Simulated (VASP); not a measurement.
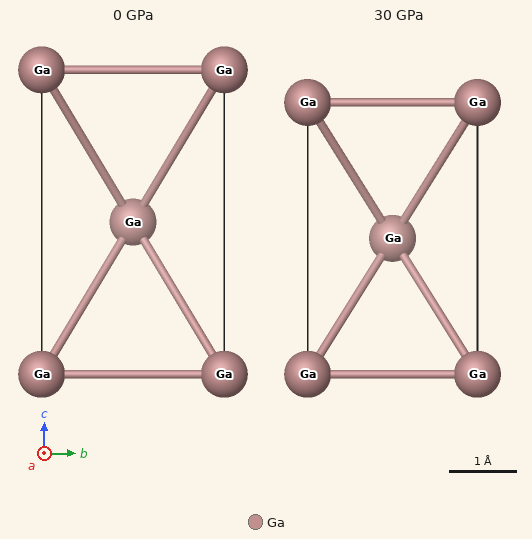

Crystalline Ga (set up in I4/mmm), relaxed (cell and atoms) at several target pressures. The picture shows the first and the last member. Style: ball-and-stick. Shown: the conventional cell (2 times the calculation's cell), along the a axis. Lengths and directions refer to the drawn axes.

Computed with VASP 6.6.1: PBEsol, VASP PAW PBE potentials, recommended. Settings: plane-wave cutoff 600 eV; k-point mesh 13 × 13 × 13; occupations fermi-dirac; smearing width 0.05 eV; no spin polarisation.

```tsv
pressure (GPa)	volume (Å³/atom)	a (Å)	c (Å)
0	17.606	2.764	4.608
2	17.105	2.747	4.534
5	16.406	2.726	4.415
10	?	?	?
20	14.408	2.618	4.205
30	13.584	2.570	4.114
```

One row is withheld. What does the calculation give there?

Murnaghan's form V = V₀(1 + B′P/B₀)^(−1/B′), with V₀ = 17.606 Å³ from the row at zero pressure, fits the other rows with B₀ = 61.5 GPa and B′ = 4.46 (largest miss 0.026 Å³). At 10 GPa it gives 17.606 × (1 + 4.46 × 10/61.5)^(−1/4.46) = 15.580 Å³ per atom. The calculation gives 15.603 Å³/atom (a = 2.684 Å, c = 4.333 Å). The estimate is 0.023 Å³/atom too low. From the first member to the last: Ga–Ga 3.021 → 2.745 Å, Ga–Ga 2.764 → 2.570 Å.

The whole series:

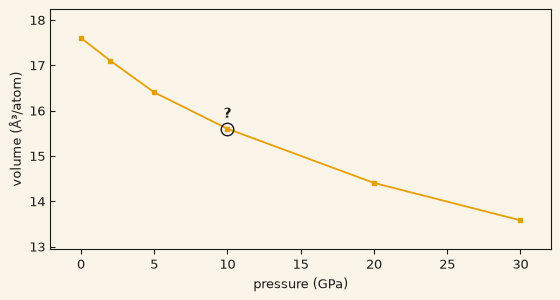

Run times: 6 timed runs behind this (PBEsol cell relaxation) needed 27 to 91 s of wall time each (median 65 s), on one MPI rank of Intel Xeon 6975P-C (Granite Rapids). Launch command: `mpirun -np 1 vasp_std > vasp.out`. The hosts were shared, so the times are rough.
